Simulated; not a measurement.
## Energy of MoSe₂ along a strain of the cell

System: MoSe₂ (R3m, 3 atoms in the cell).
Method: DFT PBE+D3(BJ), scalar-relativistic, plane waves, PAW, PAW set soft_1, no spin polarisation.

The 5 runs differ only in the geometry, by a strain of the cell at fixed fractional positions. Against run 3, the strain is εxx = −0.52 η, εyy = −0.52 η and εzz = η. The structure derives from an entry of the Crystallography Open Database.

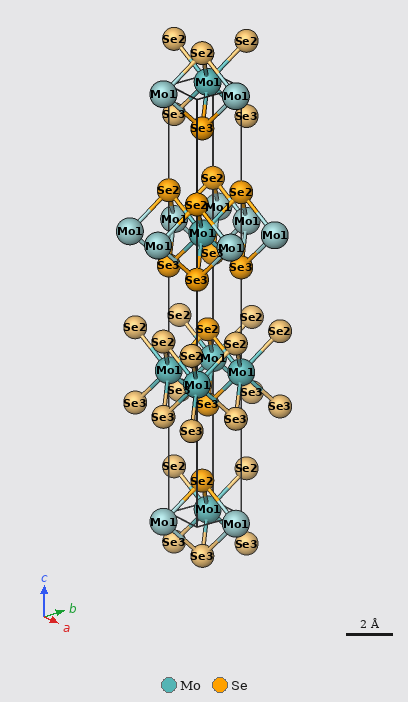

Figure 1. The structure of run 3 (ball-and-stick view of the cell 3 times as large as that of the calculation, set on its symmetry axes, seen slightly off an axis; neighbours outside the cell are drawn fainter; atoms are numbered from 1 in the order of the input).

**Input of run 3**
```yaml
crystal:
  lattice:
    - [1.6220606414, 0.936497148, 6.4776262283]
    - [-1.6220606414, 0.936497148, 6.4776262283]
    - [0.0, -1.8729942959, 6.4776262283]
  atoms:
    - { symbol: Mo, position: [0.6668514882, 0.6668514882, 0.6668514882] }
    - { symbol: Se, position: [0.2454751586, 0.2454751586, 0.2454751586] }
    - { symbol: Se, position: [0.4214400199, 0.4214400199, 0.4214400199] }
basis:
  ecutwfc: 420
kpoints:
  mp_grid: { grid: [9, 9, 9] }
hamiltonian:
  xc: pbe
  pseudopotentials: { kind: paw, paw: { folder: soft_1 } }
  dispersion: d3bj
scf:
  occupations: { method: gaussian, width: 0.05 }
output:
  forces: true
  stress: true
  eigenvalues: true
```

Command:
```bash
dft run input.yaml --threads 1 --pin off --max-ram 2048MiB --backend cpu --events-out ev --progress --plain --runs-dir out
```

Lattice vectors (Å) and fractional positions of run 3:
```
   1.622061    0.936497    6.477626
  -1.622061    0.936497    6.477626
   0.000000   -1.872994    6.477626
Mo  0.666851  0.666851  0.666851
Se  0.245475  0.245475  0.245475
Se  0.421440  0.421440  0.421440
```

Run 2 differs from it as follows:
```diff
-    - [1.6220606414, 0.936497148, 6.4776262283]
-    - [-1.6220606414, 0.936497148, 6.4776262283]
-    - [0.0, -1.8729942959, 6.4776262283]
+    - [1.6603001446, 0.9585747354, 6.1826419791]
+    - [-1.6603001446, 0.9585747354, 6.1826419791]
+    - [0.0, -1.9171494708, 6.1826419791]
```

**Results, with one run withheld**

```tsv
run	strain parameter η (%)	free energy per atom, from the lowest run given (meV)	pressure (GPa)	gap on the mesh (eV)
1	−6.8406	22.76	1.47	0.30
2	−4.5539	?	?	?
3	0.0000	0.00	−0.48	0.99
4	2.2867	22.01	−0.78	1.05
5	4.5637	58.40	−0.88	0.94
```

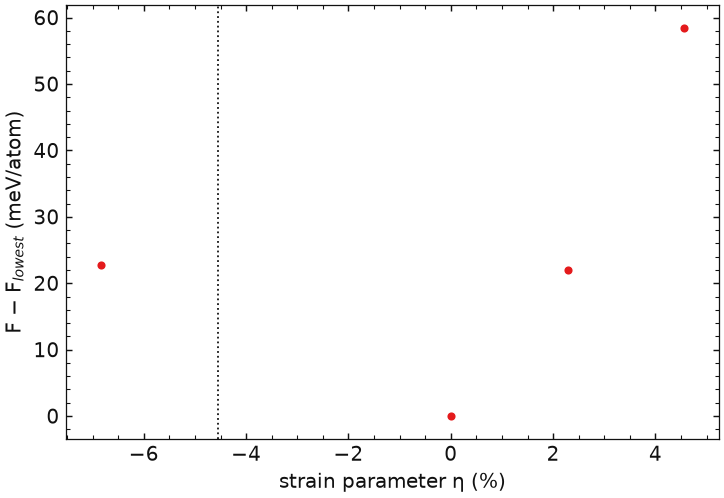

Figure 2. Free energy per atom of the runs given; the dotted line marks run 2.

Estimate the energy of run 2 from the others.

A quadratic polynomial in the coordinate, fitted to the 4 runs given, misses them by at most 0.07 meV per atom. With x = η − 0.0024, it reads F = 0.060568 + 6.3516 x + 1.4129 x² (meV per atom). At run 2 it gives 0.45 meV per atom, and the run itself gives 0.09. The fit has its minimum at η = −2.2453 %. The gap on the mesh lies between 0.30 eV (run 1) and 1.05 eV (run 4); run 2 has 0.69 eV. These are gaps of this functional on this mesh, which can miss the band edges; they aren't the measured gap.

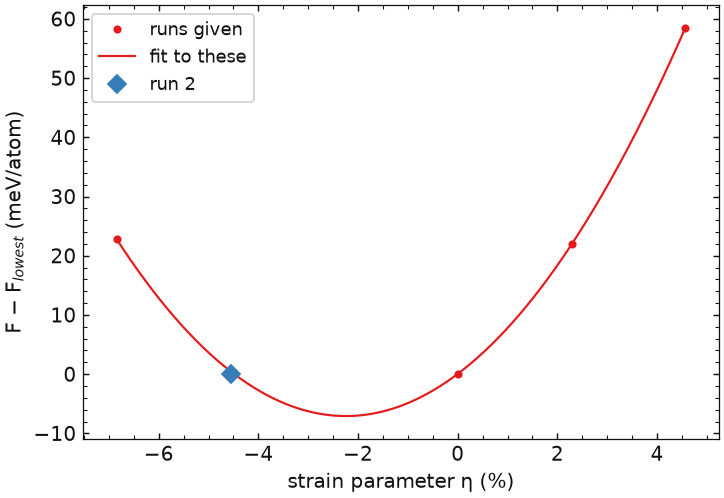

Figure 3. The fit and the withheld run.

**Output, shortened to warnings, some set-up lines, iterations and results (run 2)**
```
Basis set: ecut = 420 eV, 1197 PW (Γ), FFT grids on a1−a3, a2−a3, a3, exchange–correlation on 48×48×90 points (8 copies of the dense FFT grid, shifted against one another)
Symmetry: 6 space group operations
k-points: 85 of 729 (time reversal used)
Initial density: superposition of atomic densities (chi_scale 0.1, normalization cell, long waves kept (reshape's long-wave potential 0.06 eV rms))
[...]
SCF iter   1: F=—  HF=-15898.216053 eV  |F-HF|=—  |Δ(HF+E_count)|=         —  Δρ=4.20e-2  dr2=2.26e0  ethr=3.10e-3  ⟨swp⟩=5.9  Hψ=9301  notcnv=0
SCF iter   2: F=—  HF=-15897.804685 eV  |F-HF|=—  |Δ(HF+E_count)|=   4.11e-1  Δρ=2.49e-2  dr2=7.44e-1  ethr=3.10e-3  ⟨swp⟩=2.0  Hψ=3402  notcnv=0  defer=82
SCF iter   3: F=—  HF=-15897.616549 eV  |F-HF|=—  |Δ(HF+E_count)|=   1.88e-1  Δρ=4.08e-3  dr2=1.07e-2  ethr=1.62e-3  ⟨swp⟩=2.0  Hψ=3239  notcnv=0  defer=83
SCF iter   4: F=—  HF=-15897.617933 eV  |F-HF|=—  |Δ(HF+E_count)|=   1.38e-3  Δρ=1.19e-3  dr2=1.45e-3  ethr=2.32e-5  ⟨swp⟩=2.5  Hψ=4865  notcnv=0  defer=83
SCF iter   5: F=—  HF=-15897.617957 eV  |F-HF|=—  |Δ(HF+E_count)|=   2.41e-5  Δρ=5.01e-4  dr2=1.74e-4  ethr=3.16e-6  ⟨swp⟩=2.0  Hψ=4167  notcnv=0  defer=83
SCF iter   6: F=—  HF=-15897.618073 eV  |F-HF|=—  |Δ(HF+E_count)|=   1.16e-4  Δρ=1.80e-4  dr2=2.40e-5  ethr=3.78e-7  ⟨swp⟩=2.0  Hψ=4167  notcnv=0  defer=83
SCF iter   7: F=—  HF=-15897.618103 eV  |F-HF|=—  |Δ(HF+E_count)|=   3.01e-5  Δρ=6.23e-5  dr2=2.13e-6  ethr=5.21e-8  ⟨swp⟩=2.0  Hψ=4090  notcnv=0  defer=83
SCF iter   8: F=—  HF=-15897.618108 eV  |F-HF|=—  |Δ(HF+E_count)|=   4.59e-6  Δρ=1.56e-5  dr2=1.22e-7  ethr=4.62e-9  ⟨swp⟩=2.0  Hψ=3061  notcnv=0  defer=83
SCF iter   9: F=-15897.618108 eV  HF=-15897.618108 eV  |F-HF|=4.89e-9  |Δ(HF+E_count)|=   2.00e-7  Δρ=5.11e-6  dr2=1.11e-8  ethr=2.17e-10  ⟨swp⟩=9.8  Hψ=10776  notcnv=0
SCF 1 converged in 9 iterations: F = -15897.618108 eV  dr2 = 1.11e-8
SCF converged after 9 iterations
Free energy (F): -15897.618108 eV
Harris-Foulkes:  -15897.618108 eV  (|F-HF|=4.89e-9)
Internal energy: -15897.618108 eV  (E = F + TS)
E sigma→0 (E₀):  -15897.618108 eV
Fermi energy:    13.160789 eV
--- Per-component energies (eV) ---
  E_band       = -810.453201
  E_kinetic    = 645.659248
  E_local      = -6110.183615  (includes V_loc(G=0)·N_el)
  E_nonlocal   = -559.805887
  E_hartree    = 3075.881403
  E_xc         = -347.739593
  E_vxc        = -402.293541  (∫ρ·V_xc dr)
  E_paw        = -7471.874923  (= ΣΔE_a)
  E_vpaw       = -535.593014  (= ΣTr[D̂ρ^β])
  E_aug_tail   = -0.000695  (compensation charges beyond the density's cutoff)
  E_ewald      = -5128.111226
  E_disp       = -1.442818  (pairwise vdW)
  E_smearing   = -0.000000  (= −TS)
  E_closure    = 0.000000  (closes the sum)
  Σ components = -15897.618108   (vs F -15897.618108, Δ=0.00e0)
--- Forces (eV/Å), atoms counted from 1 ---
  atom   1  Mo    -0.00000000     0.00000000     0.00018461
  atom   2  Se     0.00000000    -0.00000000    -0.39614093
  atom   3  Se     0.00000000     0.00000000     0.39596555
  max |Σ_I F_I| component: 9.23e-6 eV/Å
--- Stress (GPa, compression-positive) ---
       -1.056334       0.000000       0.000000
        0.000000      -1.056334       0.000000
       -0.000000       0.000000       4.071020
  P = ⅓ Tr σ = 0.6528 GPa (6.528 kbar)
```

Timing: 5 timed runs behind this (PBE+D3(BJ) single point; inputs of 3 atoms) needed 3.8 to 4.1 s of wall time each (median 4.1 s), on one thread of AMD EPYC 9R45 (Zen 5). The hosts were shared, so the times are rough. The program was a development build.
